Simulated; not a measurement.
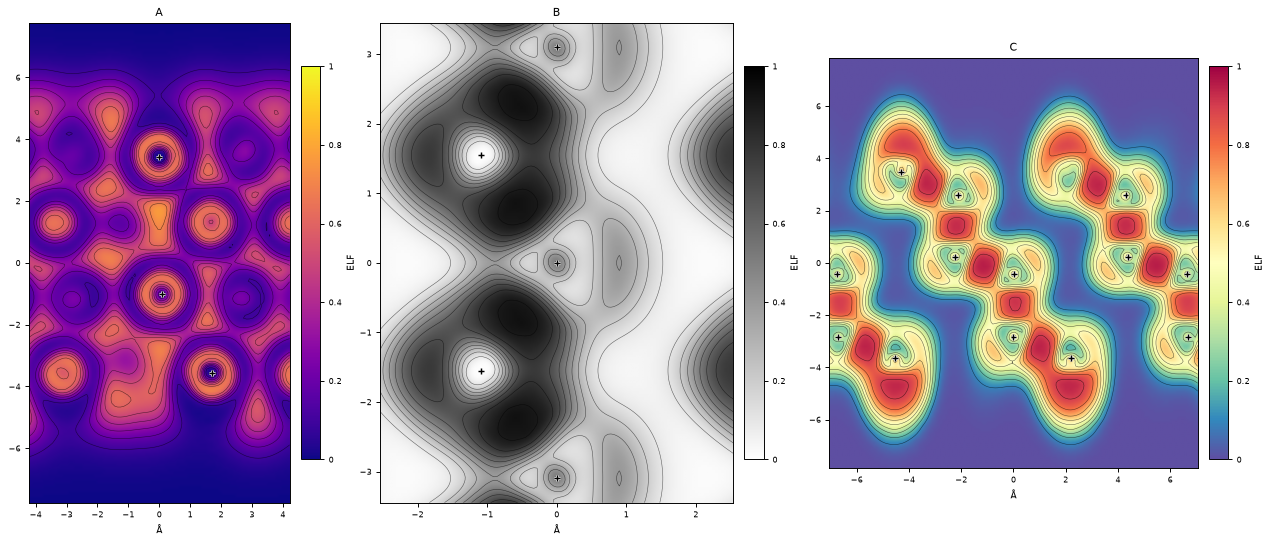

The ELF of 3 systems, each on a plane through atoms (crosses mark nuclei in the plane).

These are results of an electronic-structure code, DFT PBE, scalar-relativistic, plane waves, PAW, not measurements.

System 1: SiC, the (011) plane of the conventional cell. Space group F-43m; a cell that goes back to a database of computed crystals (as listed there, or changed since), not necessarily the ambient phase.

```xyz
8
Lattice="4.3797 0.0000 0.0000 0.0000 0.0000 -4.3797 0.0000 4.3797 0.0000" Properties=species:S:1:pos:R:3 pbc="T T T"
Si    1.0949    1.0949   -3.2848
Si    3.2848    3.2848   -3.2848
Si    3.2848    1.0949   -1.0949
Si    1.0949    3.2848   -1.0949
C     2.1899    0.0000   -2.1899
C     0.0000    2.1899   -2.1899
C     0.0000    0.0000    0.0000
C     2.1899    2.1899    0.0000
```

System 2: Si (slab), the (110) plane of the calculation cell, a cut from vacuum to vacuum. Not relaxed (largest force 1.1 eV/Å).

```
CELL_PARAMETERS angstrom
7.73541 0.00000 0.00000
-3.86771 6.69906 0.00000
0.00000 0.00000 31.90209
ATOMIC_POSITIONS crystal
Si 0.16667 0.33333 0.26733
Si 0.66740 0.33184 0.24543
Si 0.16816 0.83556 0.24543
Si 0.66444 0.83260 0.24543
Si 0.99457 0.50862 0.27116
Si 0.51405 0.50543 0.27116
Si 0.99138 0.98595 0.27116
Si 0.50000 0.00000 0.26830
Si 0.00065 0.50885 0.34667
Si 0.50820 0.49935 0.34667
Si 0.99115 0.99180 0.34667
Si 0.50000 0.00000 0.34345
Si 0.83333 0.66667 0.37751
Si 0.33893 0.66615 0.36731
Si 0.83385 0.17278 0.36731
Si 0.32722 0.16107 0.36731
Si 0.83333 0.66667 0.45756
Si 0.35121 0.65883 0.44094
Si 0.84117 0.19238 0.44094
Si 0.30762 0.14879 0.44094
Si 0.67733 0.86478 0.46894
Si 0.18744 0.82267 0.46894
Si 0.63522 0.31256 0.46894
Si 0.16667 0.33333 0.47413
```

System 3: Ti (slab), the (100) plane of the calculation cell, a cut from vacuum to vacuum. Not relaxed (largest force 1.1 eV/Å); computed without spin polarisation.

```
Ti
1.0
     7.73541    0.00000    0.00000
    -3.86771    6.69906    0.00000
     0.00000    0.00000   31.90209
Ti
28
Cartesian
  1.9339 5.5825 17.6361
  -2.9549 6.6304 17.1321
  4.1844 3.9108 16.9024
  -0.6391 4.4694 16.9024
  3.4708 0.8249 17.1321
  6.1240 1.6683 16.9024
  1.4180 2.5933 17.1321
  7.0348 0.3283 19.4402
  1.9338 1.1165 19.5078
  -2.5535 4.9193 19.3049
  0.0660 5.9282 19.4402
  4.7520 2.0280 19.3049
  -0.2646 3.1013 19.3049
  2.5684 3.7921 19.4402
  1.9339 5.5825 21.6689
  -2.9937 6.4801 21.8395
  4.1624 3.6354 21.7815
  -0.8667 4.6261 21.7815
  3.6203 0.8664 21.8395
  6.3735 1.7870 21.7815
  1.3072 2.7021 21.8395
  6.8806 0.1438 23.9010
  1.9338 1.1165 23.9808
  -2.4926 4.9050 24.0223
  0.3029 5.8869 23.9010
  4.7339 2.0879 24.0223
  -0.3074 3.0557 24.0223
  2.4857 4.0179 23.9010
```

Question: Which map belongs to which system?

Answer: Panel A is system 3, Ti: the plane holds Ti. Panel B is system 1, SiC: the plane holds Si and C. Si–C (1.90 Å): the ELF peaks at about 0.95 between the atoms, as expected for a covalent bond. Panel C is system 2, Si: the plane holds Si. Si–Si (2.34 Å): the ELF peaks at about 0.95 between the atoms.

Wall times: PBE cell relaxation (2 atoms), 3.3 s on 4 threads of Arm Neoverse V1; PBE single point (2 runs, 24 to 28 atoms), 16 to 55 s each on 8 threads of Intel Xeon Platinum 8488C (Sapphire Rapids). Launch command of the longest: `dft run input.yaml --threads 8 --pin off --max-ram 20480MiB --backend cpu --events-out ev --progress --plain --runs-dir out`. The times give a sense of scale, and aren't a controlled comparison. The hosts were shared, and the program was a development build.
